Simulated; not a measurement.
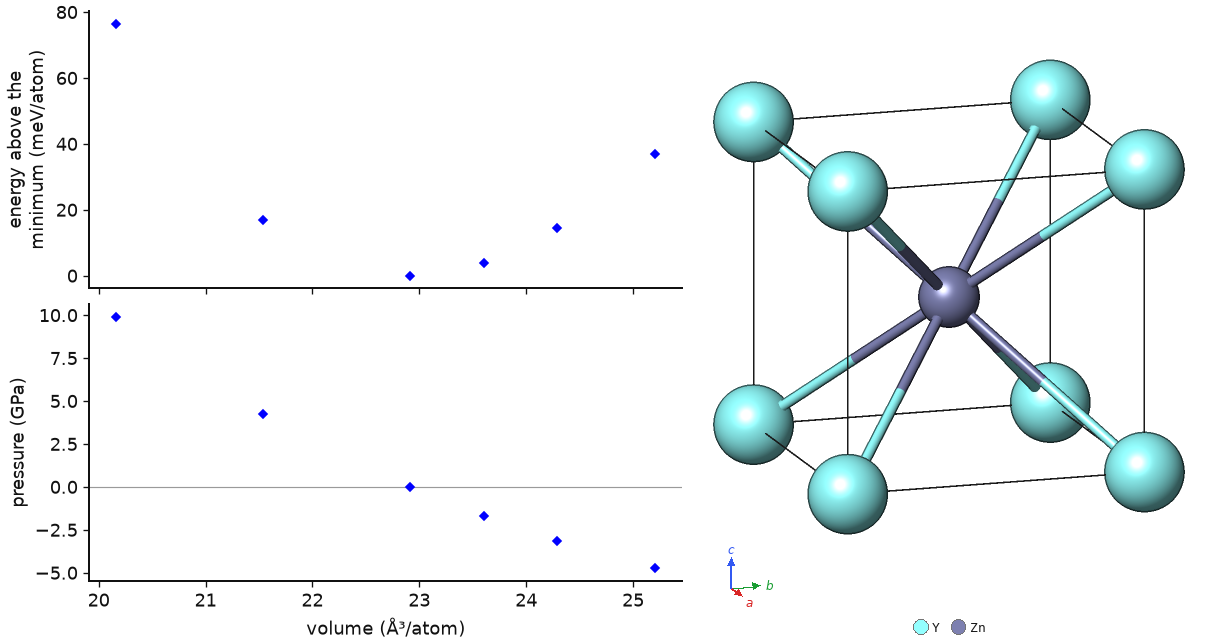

The plot gives the computed energy above the minimum and pressure against volume for YZn, space group Pm-3m (No. 221). The conventional cell is drawn beside the plot.

Cell as given: a = 3.579 Å, b = 3.579 Å, c = 3.579 Å, α = 90.00°, β = 90.00°, γ = 90.00°; 2 atoms.

Method: third-order Birch-Murnaghan fit to density functional energies at scaled volumes of the given relaxed cell, shape and atoms relaxed at each volume (as far as symmetry leaves them free); energies count from the fitted minimum; plane waves with PAW datasets, Γ-centred k mesh. Level: PBE, no spin polarisation.

```json
{"setting": "wave cutoff", "value": "420 eV"}
{"setting": "k mesh", "value": "12×12×12"}
{"setting": "occupations", "value": "Gaussian"}
{"setting": "smearing width", "value": "0.1 eV"}
```

The points at volume 20.853 Å³/atom and 22.228 Å³/atom are left out of the plot. What values does the calculation give there?

```tsv
volume (Å³/atom)	energy above the minimum (meV/atom)	pressure (GPa)
20.853	40.6	6.85
22.228	4.0	1.95
```

Wall time of the runs with 2 atoms in the input, where recorded: PBE single point (7 runs), 2.8 to 4.1 s each; PBE cell relaxation, 14 s. They ran on one thread of Arm Neoverse V1. The times give a sense of scale, and aren't a controlled comparison. The hosts were shared, and the program was a development build.
